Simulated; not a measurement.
Here is a crystal structure:

```cif
data_structure
_symmetry_space_group_name_H-M 'P 1'
_symmetry_Int_Tables_number 1
_cell_length_a 2.5113
_cell_length_b 2.5113
_cell_length_c 30.1080
_cell_angle_alpha 90.000
_cell_angle_beta 90.000
_cell_angle_gamma 120.000
_cell_volume 164.45
loop_
_atom_site_label
_atom_site_type_symbol
_atom_site_fract_x
_atom_site_fract_y
_atom_site_fract_z
_atom_site_occupancy
C1 C 0.00000 0.00000 0.36907 1
C2 C 0.00000 0.00000 0.42019 1
C3 C 0.00000 0.00000 0.28268 1
C4 C 0.00000 0.00000 0.50657 1
C5 C 0.66667 0.33333 0.57482 1
C6 C 0.00000 0.00000 0.55773 1
C7 C 0.66667 0.33333 0.35187 1
C8 C 0.33333 0.66667 0.43739 1
C9 C 0.66667 0.33333 0.29988 1
C10 C 0.33333 0.66667 0.48938 1
C11 C 0.66667 0.33333 0.70240 1
C12 C 0.66667 0.33333 0.75352 1
C13 C 0.66667 0.33333 0.61602 1
C14 C 0.66667 0.33333 0.83991 1
C15 C 0.33333 0.66667 0.90816 1
C16 C 0.66667 0.33333 0.89106 1
C17 C 0.33333 0.66667 0.68520 1
C18 C 0.00000 0.00000 0.77072 1
C19 C 0.33333 0.66667 0.63321 1
C20 C 0.00000 0.00000 0.82271 1
C21 C 0.33333 0.66667 0.03573 1
C22 C 0.33333 0.66667 0.08685 1
C23 C 0.33333 0.66667 0.94935 1
C24 C 0.33333 0.66667 0.17324 1
C25 C 0.00000 0.00000 0.24149 1
C26 C 0.33333 0.66667 0.22440 1
C27 C 0.00000 0.00000 0.01853 1
C28 C 0.66667 0.33333 0.10406 1
C29 C 0.00000 0.00000 0.96654 1
C30 C 0.66667 0.33333 0.15604 1
```

Q: Characterise the structure given above.

A: The element is carbon. The atoms follow space group R3m (No. 160); the Bravais lattice is rhombohedral (trigonal R). The cell holds 30 atoms. C sits among four C in a distorted tetrahedral arrangement at 1.24 to 1.57 Å. The bonds build a three-dimensional framework.

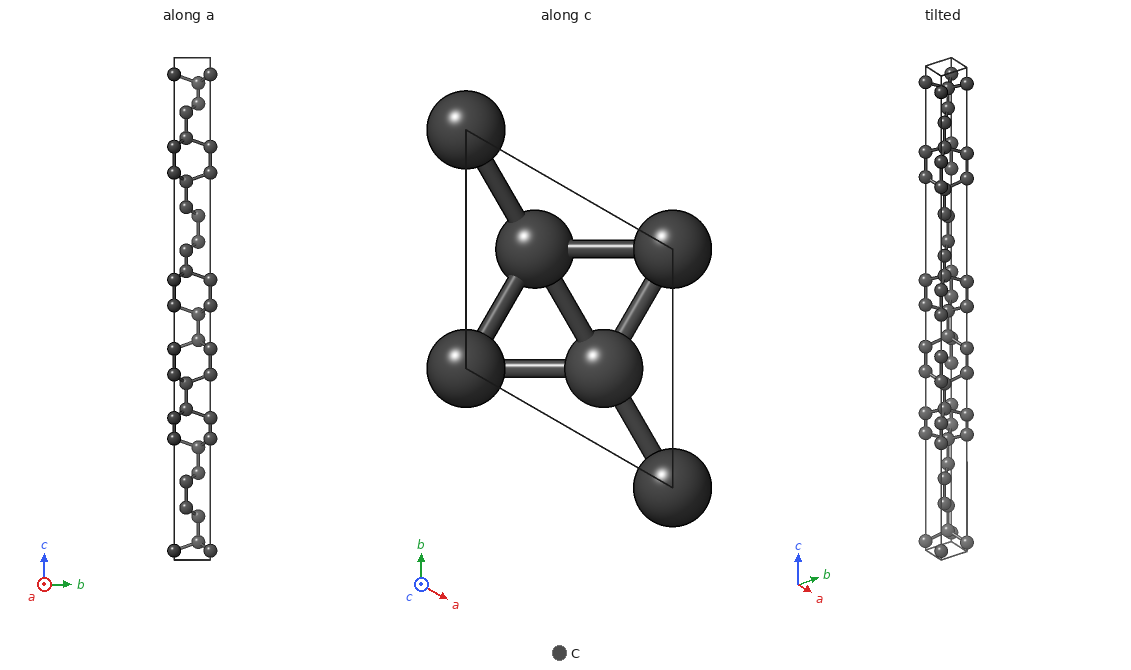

Drawn in the ball-and-stick manner and seen along the a axis, along the c axis and slightly off an axis. The lines enclose the conventional unit cell; boundary atoms appear with their images.

The starting point was an entry, possibly a prediction, of the Crystallography Open Database. The crystal was then opened or pressed together across a cut. The program was used for an electronic-structure calculation on it.

At this level of theory the run's own cell isn't at rest (compressed, at 25 GPa and forces up to 14.7 eV/Å), so its distances can differ from those at equilibrium, the more so the softer the solid.

Time and hardware: the r2SCAN single point behind this (10 atoms in its input) took 16 s (wall time) on 2 threads of Intel Xeon Platinum 8375C (Ice Lake), with a peak memory of 0.5 GiB. Command: `dft run input.yaml --threads 2 --pin off --max-ram 5120MiB --backend cpu --events-out ev --progress --plain --runs-dir out`. The host was shared, and the program was a development build.
